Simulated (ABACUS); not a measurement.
# Sc (P6_3/mmc) in ABACUS: single point with WC

Aim: the single point of Sc with WC.

Program: ABACUS 3.10.1. These are calculated values, not measurements. Logs are shortened: lines on timing, memory, paths and dates and some standing lists are left out, and cuts for length are marked.

## Step 1: The structure

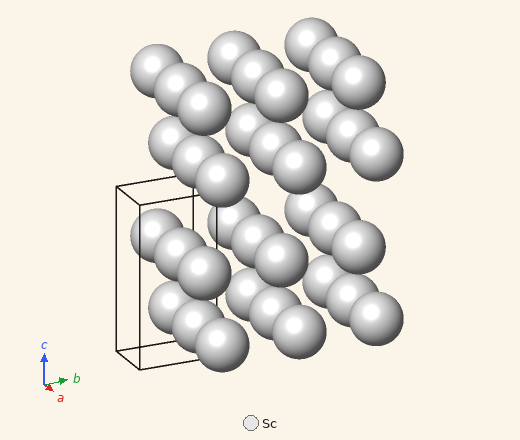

The structure, seen slightly off an axis (scandium white).

## Step 2: Single point, WC

run_abacus.py

```python
"""ABACUS run from a structure file: ASE reads it, the script writes STRU, KPT and INPUT."""
import re
import subprocess
import spglib
from ase import Atoms
from ase.io import read
from ase.units import Bohr

atoms = read("Sc.cif")
cell, frac, numbers = spglib.standardize_cell((atoms.cell[:], atoms.get_scaled_positions(), atoms.numbers), to_primitive=True, symprec=1e-4)
atoms = Atoms(numbers=numbers, cell=cell, scaled_positions=frac, pbc=True)  # the primitive cell
atoms = atoms[(-atoms.numbers).argsort(kind="stable")]  # ABACUS lists atoms element by element
pseudo = {'Sc': 'Sc.upf'}
orbital = {}
magmoms = None
kmesh = [7, 7, 4]
params = {
    'suffix': 'Sc',
    'calculation': 'scf',
    'basis_type': 'pw',
    'pseudo_dir': './',
    'symmetry': 1,
    'dft_functional': 'wc',
    'ecutwfc': 79,
    'pseudo_rcut': 10,
    'nspin': 1,
    'nbands': 21,
    'ks_solver': 'dav',
    'smearing_method': 'fd',
    'smearing_sigma': 0.00367493,
    'scf_thr': 1e-08,
    'scf_nmax': 100,
    'mixing_type': 'broyden',
    'mixing_beta': 0.7,
    'cal_force': 1,
    'cal_stress': 1,
    'out_chg': 1,
    'kpar': 4,
}

symbols = atoms.get_chemical_symbols()
elements = list(dict.fromkeys(symbols))
lines = ["ATOMIC_SPECIES"] + [f"{e} {atoms.get_masses()[symbols.index(e)]:.4f} {pseudo[e]}" for e in elements]
if orbital:
    lines += ["", "NUMERICAL_ORBITAL"] + [orbital[e] for e in elements]
lines += ["", "LATTICE_CONSTANT", f"{1 / Bohr:.10f}", "", "LATTICE_VECTORS"]
lines += [" ".join(f"{x:.10f}" for x in v) for v in atoms.cell]
lines += ["", "ATOMIC_POSITIONS", "Direct"]
for e in elements:
    lines += ["", e, "0.0", str(symbols.count(e))]
    for i, p in enumerate(atoms.get_scaled_positions(wrap=False)):
        if symbols[i] == e:
            mag = "" if magmoms is None else " mag " + " ".join(str(x) for x in (magmoms[i] if isinstance(magmoms[i], list) else [magmoms[i]]))
            lines.append(" ".join(f"{x:.10f}" for x in p) + " 1 1 1" + mag)
open("STRU", "w").write("\n".join(lines) + "\n")
open("KPT", "w").write("K_POINTS\n0\nGamma\n%d %d %d 0 0 0\n" % tuple(kmesh))
open("INPUT", "w").write("INPUT_PARAMETERS\n" + "".join(f"{k:<20s}{v}\n" for k, v in params.items()))

done = subprocess.run(['mpirun', '-np', '4', 'abacus'])
if done.returncode:
    raise SystemExit(done.returncode)
log = open("OUT.Sc/running_scf.log").read()
print("final energy (eV):", re.findall(r"FINAL_ETOT_IS (\S+)", log))
```

Sc.cif

```cif
data_Sc
_cell_length_a 3.30900000
_cell_length_b 3.30900000
_cell_length_c 5.27330000
_cell_angle_alpha 90.00000000
_cell_angle_beta 90.00000000
_cell_angle_gamma 120.00000000
_space_group_name_H-M_alt 'P6_3/mmc'
_space_group_name_Hall '-P 6c 2c'
_space_group_IT_number 194
loop_
_space_group_symop_operation_xyz
'x,y,z'
'-x,-y,-z'
'x-y,x,z+1/2'
'-x+y,-x,-z+1/2'
'-y,x-y,z'
'y,-x+y,-z'
'-x,-y,z+1/2'
'x,y,-z+1/2'
'-x+y,-x,z'
'x-y,x,-z'
'y,-x+y,z+1/2'
'-y,x-y,-z+1/2'
'-y,-x,-z+1/2'
'y,x,z+1/2'
'-x,-x+y,-z'
'x,x-y,z'
'-x+y,y,-z+1/2'
'x-y,-y,z+1/2'
'y,x,-z'
'-y,-x,z'
'x,x-y,-z+1/2'
'-x,-x+y,z+1/2'
'x-y,-y,-z'
'-x+y,y,z'
loop_
_atom_site_label
_atom_site_type_symbol
_atom_site_symmetry_multiplicity
_atom_site_Wyckoff_symbol
_atom_site_fract_x
_atom_site_fract_y
_atom_site_fract_z
_atom_site_occupancy
Sc1 Sc 2 c 0.6666666667 0.3333333333 0.7500000000 1
```

Potentials or basis: PseudoDojo NC SR 0.5 PBE stringent, plane waves.

Command:

```
$ OMP_NUM_THREADS=1 python run_abacus.py > log
```

running log:

```text
ABACUS v3.10.1

               Atomic-orbital Based Ab-initio Computation at UStc

 ------------------------------------------------------------------------------------

 READING GENERAL INFORMATION
                           global_out_dir = OUT.Sc/
                           global_in_card = INPUT
                               pseudo_dir = ./
                              orbital_dir =
                                    DSIZE = 4
                                    GSIZE = 1

 READING UNITCELL INFORMATION
                                    ntype = 1
                  lattice constant (Bohr) = 1.88973
              lattice constant (Angstrom) = 1

 READING ATOM TYPE 1
                               atom label = Sc
                      L=0, number of zeta = 1
                      L=1, number of zeta = 1
                      L=2, number of zeta = 1
             number of atom for this type = 2

                        TOTAL ATOM NUMBER = 2
DIRECT COORDINATES
    atom                   x                   y                   z     mag                  vx                  vy                  vz
taud_Sc1            0.6666666667        0.3333333333        0.7500000000  0.0000        0.0000000000        0.0000000000        0.0000000000
taud_Sc2            0.3333333333        0.6666666667        0.2500000000  0.0000        0.0000000000        0.0000000000        0.0000000000

                          Volume (Bohr^3) = 337.445
                             Volume (A^3) = 50.0042

 Lattice vectors: (Cartesian coordinate: in unit of a_0)
               +3.309                  +0                  +0
              -1.6545            +2.86568                  +0
                   +0                  +0             +5.2733
 Reciprocal vectors: (Cartesian coordinate: in unit of 2 pi/a_0)
            +0.302206           +0.174479                  -0
                   -0           +0.348958                  -0
                   +0                  -0           +0.189635
 The esolver type has been set to : ksdft_pw

                PAO radial cut off (Bohr) = 10

 Read in pseudopotential file is Sc.upf
                     pseudopotential type = NC
          exchange-correlation functional = PBE
                 nonlocal core correction = 1
                        valence electrons = 11
                                     lmax = 2
                           number of zeta = 4
                     number of projectors = 6
                           L of projector = 0
                           L of projector = 0
                           L of projector = 1
                           L of projector = 1
                           L of projector = 2
                           L of projector = 2
 XC functional updated to : wc
          exchange-correlation functional = WC
     initial pseudo atomic orbital number = 20

 SETUP THE ELECTRONS NUMBER
            electron number of element Sc = 11
      total electron number of element Sc = 22
            AUTOSET number of electrons:  = 22
                           occupied bands = 11
                                   NBANDS = 21
                                   NLOCAL = 18

%%%%%%%%%%%%%%%%%%%%%%%%%%%%%%%%%%%%%%%%%%%%%%%%%%%%%%%%%%%%%%%%%%%%%%%%%%%%%%%%%%%%%%%%%%%%%%%%%%%%%%%%%%
 Warning: the number of valence electrons in pseudopotential > 3 for Sc: [Ar] 3d1 4s2
 Pseudopotentials with additional electrons can yield (more) accurate outcomes, but may be less efficient.
 If you're confident that your chosen pseudopotential is appropriate, you can safely ignore this warning.
%%%%%%%%%%%%%%%%%%%%%%%%%%%%%%%%%%%%%%%%%%%%%%%%%%%%%%%%%%%%%%%%%%%%%%%%%%%%%%%%%%%%%%%%%%%%%%%%%%%%%%%%%%

 SETUP THE PLANE WAVE BASIS
 energy cutoff for charge/potential (unit:Ry) = 316
            fft grid for charge/potential = [ 36, 36, 60 ]
                        fft grid division = [ 1, 1, 1 ]
        big fft grid for charge/potential = [ 36, 36, 60 ]
                                     nbxx = 77760
                                     nrxx = 77760

 SETUP PLANE WAVES FOR CHARGE/POTENTIAL
                    number of plane waves = 32055
                         number of sticks = 847

 PARALLEL PW FOR CHARGE/POTENTIAL
     PROC   COLUMNS(POT)             PW
        1            847          32055
 --------------- sum -------------------
        1            847          32055
                            number of |g| = 1536
                                  max |g| = 28.5838
                                  min |g| = 0

----------- Double Check Mixing Parameters Begin ------------
mixing_type: broyden
mixing_beta: 0.7
[... 44 lines left out ...]
                                       S1 = 7
                                       S3 = 2
                                       S4 = 0
                                       S6 = 2
               POINT GROUP IN SPACE GROUP = D_6h

 SETUP K-POINTS
                                    nspin = 1
                   Input type of k points = Monkhorst-Pack(Gamma)
                                   nkstot = 196
                       right hand lattice = 1
(for reciprocal lattice: )
                             BRAVAIS TYPE = 4
                     BRAVAIS LATTICE NAME = 04. Hexagonal cell
                                    ibrav = 4
                       right hand lattice = 1
(for k-lattice: )
                             BRAVAIS TYPE = 4
                     BRAVAIS LATTICE NAME = 04. Hexagonal cell
                                    ibrav = 4
                       right hand lattice = 1
                        ROTATION MATRICES = 24
                               nkstot_ibz = 24
K-POINTS REDUCTION ACCORDING TO SYMMETRY
     IBZ    DIRECT_X    DIRECT_Y    DIRECT_Z  WEIGHT  ibz2bz
       1  0.00000000  0.00000000  0.00000000  0.0051       0
       2 -0.14285714  0.14285714  0.00000000  0.0306       1
       3 -0.28571429  0.28571429  0.00000000  0.0306       2
       4 -0.42857143  0.42857143  0.00000000  0.0306       3
       5 -0.14285714  0.28571429  0.00000000  0.0306       8
       6 -0.28571429  0.42857143  0.00000000  0.0612       9
[... 16 lines left out ...]
      23  0.42857143  0.42857143  0.50000000  0.0306     108
      24  0.42857143  0.28571429  0.50000000  0.0306     114

                               nkstot now = 24
[... K-POINTS DIRECT COORDINATES: 24 rows ...]

           k-point number in this process = 6
       minimum distributed K point number = 6
[... stars of the k points ...]

[... K-POINTS CARTESIAN COORDINATES: 6 rows ...]

[... K-POINTS DIRECT COORDINATES: 6 rows ...]

 SETUP PLANE WAVES FOR WAVE FUNCTIONS
     energy cutoff for wavefunc (unit:Ry) = 79
              fft grid for wave functions = [ 36, 36, 60 ]
                    number of plane waves = 4697
                         number of sticks = 241

 PARALLEL PW FOR WAVE FUNCTIONS
     PROC   COLUMNS(POT)             PW
        1            241           4697
 --------------- sum -------------------
        1            241           4697

 SETUP NONLOCAL PSEUDOPOTENTIALS IN PLANE WAVE BASIS
 Sc non-local projectors:
 projector 1 L=0
 projector 2 L=0
 projector 3 L=1
 projector 4 L=1
 projector 5 L=2
 projector 6 L=2
      TOTAL NUMBER OF NONLOCAL PROJECTORS = 36

 Init Non-Local PseudoPotential table :
 Init Non-Local-Pseudopotential done.

                                     npwx = 4008

 Make real space PAO into reciprocal space.
       max mesh points in Pseudopotential = 1001
     dq(describe PAO in reciprocal space) = 0.01
                                    max q = 1071

 number of pseudo atomic orbitals for Sc is 4
WARNING: norm of atomic wavefunction # 3 of atomic type Sc is 0.999925, renormalized
WARNING: norm of atomic wavefunction # 4 of atomic type Sc is 0.999377, renormalized

 -------------------------------------------
 SELF-CONSISTENT
 -------------------------------------------
                                 init_chg = atomic

 PW ALGORITHM --------------- ION=   1  ELEC=   1--------------------------------

 Notice: Threshold on eigenvalues was too large.
 hsover_error=0.22 > DRHO=0.0287767
 Origin diag ethr = 0.01
 New diag ethr = 0.000130803

 Density error is 0.029184024506
                          Error Threshold = 0.00013080322176
----------------------------------------------------------
     Energy           Rydberg                 eV
----------------------------------------------------------
 E_KohnSham     -193.3833638496      -2631.1156467620
 E_Harris       -195.1174609099      -2654.7092476673
 E_Fermi        0.6772902042         9.2150059766
----------------------------------------------------------
[... 63 lines left out ...]
 Density error is 1.35072806264e-09
                          Error Threshold = 4.59461942146e-11
----------------------------------------------------------
     Energy           Rydberg                 eV
----------------------------------------------------------
 E_KohnSham     -193.3907867875      -2631.2166410135
 E_KS(sigma->0) -193.3896780913      -2631.2015564268
 E_Harris       -193.3905465640      -2631.2133726045
 E_band         -25.1913053834       -342.7452932717
 E_one_elec     -77.0823236640       -1048.7588169105
 E_Hartree      42.2863988859        575.3359727489
 E_xc           -32.1170816229       -436.9753132029
 E_Ewald        -126.4755629939      -1720.7883144756
 E_entropy(-TS) -0.0022173926        -0.0301691735
 E_descf        0.0000000000         0.0000000000
 E_exx          0.0000000000         0.0000000000
 E_Fermi        0.6605080102         8.9866725131
----------------------------------------------------------

 charge density convergence is achieved
 final etot is -2631.216641 eV
 EFERMI = 8.9866725131 eV

 STATE ENERGY(eV) AND OCCUPATIONS    NSPIN == 1
 1/6 kpoint (Cartesian) = 0.0000 0.0000 0.0000 (4007 pws)
       1       -40.3677      0.0102041
       2       -40.3057      0.0102041
       3       -19.1950      0.0102041
       4       -18.8705      0.0102041
       5       -18.8705      0.0102041
       6       -18.8131      0.0102041
[... 128 lines left out ...]
      20        15.5287    1.83967e-58
      21        15.9731    2.54015e-62

------------------------------------------------------------------------------------------
 TOTAL-FORCE (eV/Angstrom)
------------------------------------------------------------------------------------------
                       Sc1         0.0000000000         0.0000000000         0.0000000000
                       Sc2         0.0000000000         0.0000000000         0.0000000000
------------------------------------------------------------------------------------------

----------------------------------------------------------------
 TOTAL-STRESS (KBAR)
----------------------------------------------------------------
       -22.0550242154         0.0000000000         0.0000000000
         0.0000000000       -22.0550242157         0.0000000000
         0.0000000000         0.0000000000       -45.3104487593
----------------------------------------------------------------
 TOTAL-PRESSURE: -29.806832 KBAR

 --------------------------------------------
 !FINAL_ETOT_IS -2631.2166410135268961 eV
 --------------------------------------------
```

Wall time 4 s (4 MPI ranks of AMD EPYC 9R45 (Zen 5), shared host); peak memory 0.4 GiB.

What came out:

| Item | Value |
| --- | --- |
| Free energy | -2631.2166 eV |
| Pressure | -3.0 GPa |
| Band gap on the k mesh | none (metal or under the smearing width) |

Caveat: the potentials were made for another functional, which shifts forces and pressure.
